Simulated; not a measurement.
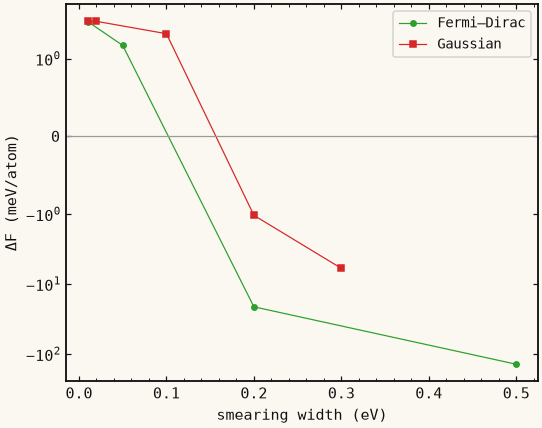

Free energy against smearing width for several smearing schemes.
System: Al3Cu (P4/mmm, 4 atoms in the cell).
Method: DFT PBE, scalar-relativistic, plane waves, PAW; cutoff 420 eV, 16×16×6 k-mesh.
ΔF is counted from the tetrahedron result.

How far does each scheme shift the free energy at its largest width?

Fermi–Dirac smearing: −140 meV/atom at 0.5 eV. Gaussian smearing: −5.9 meV/atom at 0.3 eV.

Time and hardware: 10 timed runs behind this (PBE single point) took 7.4 to 13 s of wall time each (median 10 s), on one thread of Arm Neoverse V2. Shared hosts; development build.
